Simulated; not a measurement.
Li₈Eu₃Ge₄PbS₁₆

Input file:

```
crystal:
  lattice:
    - [6.5661114644, -6.5661114644, 0.0]
    - [-6.5661114644, -6.5661114644, 0.0]
    - [0.0, 6.5661114644, -7.8566749062]
  atoms:
    - { symbol: Li, position: [0.8732659412, 0.3717390532, 0.2472951207] }
    - { symbol: Li, position: [0.1266630544, 0.1231559061, 0.7527995062] }
    - { symbol: Li, position: [0.37853733, 0.8764837094, 0.251543618] }
    - { symbol: Li, position: [0.6242215731, 0.6225883099, 0.7482502779] }
    - { symbol: Li, position: [0.3742762539, 0.3717597943, 0.2490001155] }
    - { symbol: Li, position: [0.6290433252, 0.1268622971, 0.7506901566] }
    - { symbol: Li, position: [0.8798372194, 0.8756239478, 0.2507738859] }
    - { symbol: Li, position: [0.1245305008, 0.6225706899, 0.7488093423] }
    - { symbol: Eu, position: [0.2516520269, 0.747846732, 0.4984339067], spin: 7.0 }
    - { symbol: Eu, position: [0.4996734258, 0.4991235886, 0.0005899851], spin: -7.0 }
    - { symbol: Pb, position: [0.7486756484, 0.2483755611, 0.4982037011] }
    - { symbol: Eu, position: [1.0008531282, 1.0037087444, 1.0013353913], spin: -7.0 }
    - { symbol: Ge, position: [-0.0012558888, 0.4970875507, -0.000189947] }
    - { symbol: Ge, position: [0.2520756965, 0.2504502909, 0.501618718] }
    - { symbol: Ge, position: [0.4992131774, 0.9979067874, -0.0015084783] }
    - { symbol: Ge, position: [0.7513593949, 0.7477855665, 0.5001215756] }
    - { symbol: S, position: [0.167694138, 0.368705516, 0.3351934453] }
    - { symbol: S, position: [0.4167557553, 0.1126747177, 0.8372808653] }
    - { symbol: S, position: [0.6702056275, 0.8665938834, 0.3379356145] }
    - { symbol: S, position: [0.919477609, 0.6206367254, 0.8400400183] }
    - { symbol: S, position: [0.8827143184, 0.584398635, 0.1625289143] }
    - { symbol: S, position: [0.1351443757, 0.3299281825, 0.6645097822] }
    - { symbol: S, position: [0.3835827843, 0.0818076804, 0.1615851023] }
    - { symbol: S, position: [0.6340936481, 0.8292106412, 0.6618988882] }
    - { symbol: S, position: [0.9200674962, 0.2250377756, 0.8375013003] }
    - { symbol: S, position: [0.1710770174, 0.9729610274, 0.3413563738] }
    - { symbol: S, position: [0.4219506294, 0.7220545477, 0.8379755758] }
    - { symbol: S, position: [0.6676291107, 0.4701456683, 0.3354181548] }
    - { symbol: S, position: [0.283527934, 0.5821873976, 0.1640059224] }
    - { symbol: S, position: [0.5285461179, 0.333885293, 0.6670864994] }
    - { symbol: S, position: [0.7841756635, 0.0784462872, 0.1645683065] }
    - { symbol: S, position: [0.0252393628, 0.8312536085, 0.6597217219] }
basis:
  ecutwfc: 420
kpoints:
  mp_grid: { grid: [2, 2, 2] }
hamiltonian:
  xc: pbe
  hubbard: { sites: [{ species: Eu, l: f, u_eff: 6.0 }] }
scf:
  occupations: { method: gaussian, width: 0.02 }
  lower_state_search: "off"
output:
  forces: true
  stress: true
  eigenvalues: true
  populations: true
  hubbard: { sites: [{ species: Eu, l: f }] }
  write_density: true
  write_potential: true
  elf: true
  volumetric_format: npy
magnetization:
  spin_polarized: true
relax:
  adjacent_minimum: "off"
  f_tol: 0.03
  max_steps: 45
  cell: { stress_tol: 0.2 }
```

Launched as:

```sh
dft run input.yaml --threads 8 --pin off --max-ram 14336MiB --backend cpu --events-out ev --progress --plain --runs-dir out
```

The fields are those of the run's last geometry, not of the input's.

Hubbard U of 6 eV on Eu f only; spin-polarised.

Theory: DFT PBE+U, scalar-relativistic, plane waves, PAW.

**What can the converged valence pseudo-density, electron localisation function and spin density tell about the bonding?**

Li–S (2.46 Å): the density is about 0.3 e/Å³ at the midpoint; the ELF peaks at about 0.95 in the valence shell of S, 0.9 Å from its nucleus, and falls to about 0 next to Li; a largely ionic contact.
Eu–S (3.09 Å): the density is about 0.15 e/Å³ at the midpoint; the ELF peaks at about 0.90 in the valence shell of S, 0.8 Å from its nucleus, and drops to about 0.10 between the two atoms (no localised pair shows between them).
Pb–S (3.10 Å): ρ is about 0.17 e/Å³ halfway; the ELF peaks at about 0.90 in the valence shell of S, 0.9 Å from its nucleus, and drops to about 0.20 between the two atoms.
The spin density sits on Eu: +6.9 μB and −6.9 μB (×2) in one cell of 32 atoms: ferrimagnetic (opposed moments on unlike sites) in this solution. The cell of the calculation (32 atoms) carries 7.0 μB of net spin moment.

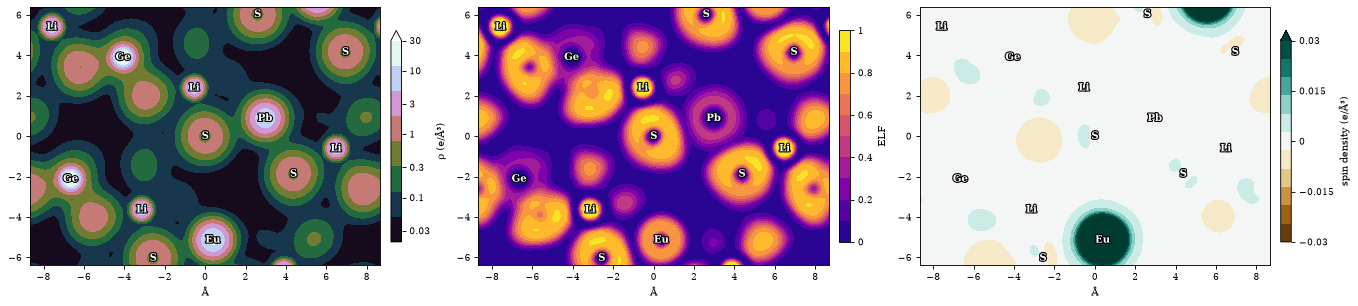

Computed valence pseudo-density, electron localisation function and spin density on the (111) plane of the calculation cell, in this order. Atoms just off the plane (S, 0.3 Å away) can leave unmarked features too.

The density is the valence pseudo-density of a PAW calculation; it isn't the true density close to the nuclei.

Time and hardware: the PBE+U cell relaxation behind this (32 atoms in its input) took 46 s (wall time) on 8 threads of AMD EPYC 9R45 (Zen 5), with a peak memory of 5.2 GiB. The host was shared, and the program was a development build.
